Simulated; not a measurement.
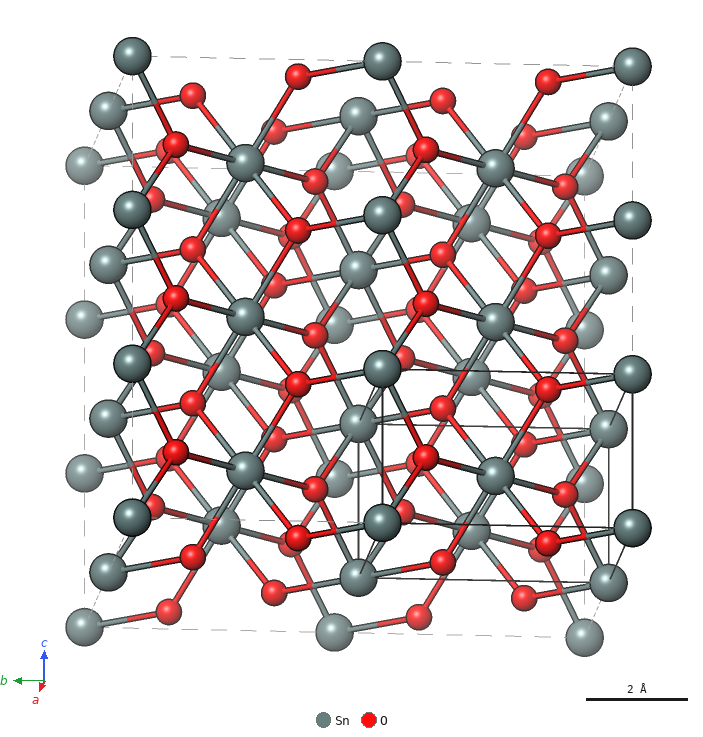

Structure drawing (ball-and-stick), viewed from a general direction. The drawing covers 2×2×3 cells, and the solid lines enclose one conventional unit cell. Cell: a = 4.983 Å, b = 4.983 Å, c = 3.128 Å, α = 90.00°, β = 90.00°, γ = 90.00°.

Describe the crystal.

The formula is SnO$_{2}$. The symmetry is that of P4_2/mnm (No. 136), on a primitive tetragonal lattice. Type of structure: rutile. Counting shared atoms by their share gives 2 Sn, 4 O, or 6 atoms. Each Sn atom is coordinated by six O in a distorted octahedral arrangement at about 2.1 to 2.2 Å. About every O there are three Sn at about 2.1 to 2.2 Å. The bonds build a three-dimensional framework.

The structure was taken from a structure listed in the Materials Project. Later steps of the study changed the cell or its atoms. An electronic-structure calculation with the program was run on it.

At this level of theory the cell isn't at rest (stretched, at -7 GPa), so its distances can differ from those at equilibrium, the more so the softer the solid.

A run of the calculation behind this (6 atoms in its input, 2 SCF iterations) took 7.4 s of wall time on one thread of Intel Xeon Platinum 8488C (Sapphire Rapids), with a peak memory of 0.44 GiB. The host was shared, and the program was a development build.
